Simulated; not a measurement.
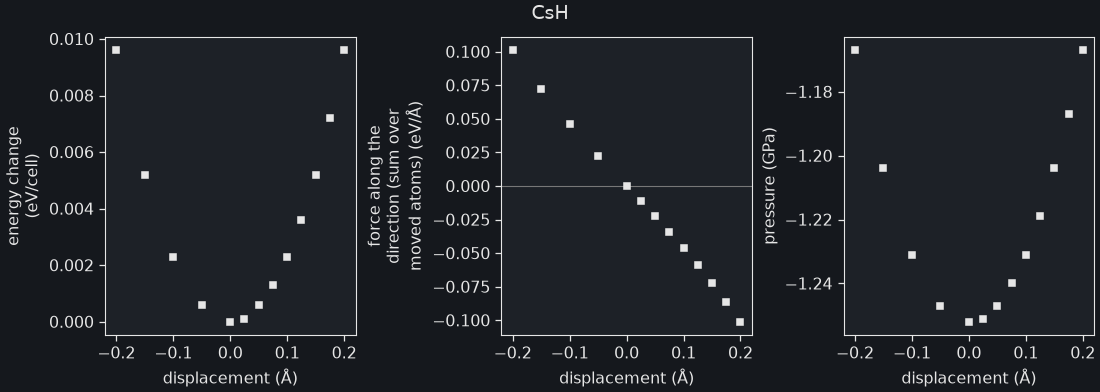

The picture above shows the energy change, force along the direction (sum over moved atoms) and pressure against displacement for CsH, space group Fm-3m (No. 225).

Starting cell:
```yaml
crystal:
  lattice:
    - [0.00000, 3.18800, 3.18800]
    - [3.18800, 0.00000, 3.18800]
    - [3.18800, 3.18800, 0.00000]
  atoms:
    - { symbol: Cs, position: [0.00000, 0.00000, 0.00000] }
    - { symbol: H, position: [0.50000, 0.50000, 0.50000] }
```

How it was computed, with an electronic-structure code: all atoms of one element of a crystal moved along a line, all else fixed, by plane-wave density functional theory with PAW datasets, free energies less that of the undisturbed cell, pressure positive in compression; scalar-relativistic. Level: LDA, no spin polarisation.

| setting | value |
| --- | --- |
| wave cutoff | 420 eV |
| k mesh | 8×8×8 |
| occupations | Gaussian |
| smearing width | 0.05 eV |
| k shift | (0, 0, 0) (mesh steps) |
| start | as given |
| moved element | Cs |
| direction | (0, 0, 1) (Cartesian unit vector) |

The points at displacement −0.15, −0.05, 0.1 and 0.2 follow from computed ones by symmetry.

At which displacement is the energy change least?

Answer. The lowest computed point is at displacement 0.000 Å (0.0000 eV/cell).

What does the force along the direction (sum over moved atoms) do across the range?

Answer. It falls from 0.1011 eV/Å at displacement −0.200 Å to −0.1011 eV/Å at 0.200 Å, and changes sign near 0.000 Å.

How does the pressure vary with displacement?

Answer. It goes from −1.167 GPa at displacement −0.200 Å to −1.167 GPa at 0.200 Å, not monotonically, with a low of −1.252 GPa at 0.000 Å.

What does the calculation give for the harmonic force constant k (E = k x²/2 near the start)?

Answer. 0.451 eV/Å².

Keep in mind: reference crystal is not relaxed.

Timing: 9 of the runs behind this (LDA single point; inputs of 2 atoms) took 1.5 to 2.8 s of wall time each (median 2 s), on one thread of Arm Neoverse V1 (where recorded). Launch command of the longest: `dft run input.yaml --threads 1 --pin off --max-ram 1228MiB --backend cpu --events-out ev --progress --plain --runs-dir out`. Some hosts were shared, so the times are rough. The program was a development build.
